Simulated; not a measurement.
System: Mn₃GaC.

Space group Pm-3m; the calculation finds a residual pressure of about −8 GPa at this fixed cell; spin-polarised. Net moment 5.9 μB in the 5-atom cell of the calculation; not all magnetic orders were tried.

```
Mn Ga C
1.0
     3.89600    0.00000    0.00000
     0.00000    3.89600    0.00000
     0.00000    0.00000    3.89600
Mn Ga C
3 1 1
Direct
  0.00000 0.50000 0.50000
  0.50000 0.00000 0.50000
  0.50000 0.50000 0.00000
  0.00000 0.00000 0.00000
  0.50000 0.50000 0.50000
```

Level of theory: DFT PBE, scalar-relativistic, plane waves, PAW.

**What makes up the frontier states of this crystal?**

The calculation finds no gap at the Fermi level. The states at the Fermi level: Mn 3d (95 %) by Löwdin projection on a minimal orbital set; in space Mn about 90 %, Ga little and C little.

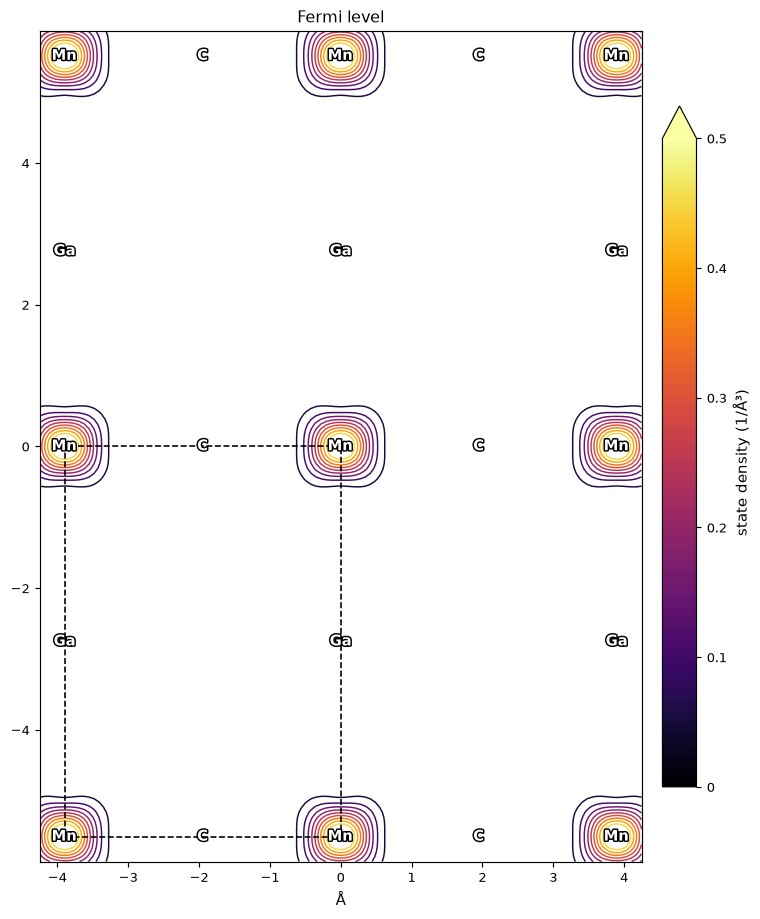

Computed densities of these states (window −0.25 to +0.25 eV about the Fermi level) on the (011) plane of the conventional cell.

In a PAW calculation such maps are meaningful between the atoms, not at the nuclei.

Of two timed runs behind this (inputs of 5 atoms), the shorter needed 72 s of wall time and the longer 2.1 min, on 2 threads of Arm Neoverse N1. Launch command: `dft run input.yaml --threads 2 --pin off --max-ram 4096MiB --backend cpu --events-out ev --progress --plain --runs-dir out`. The hosts were shared with other jobs. The program was a development build.
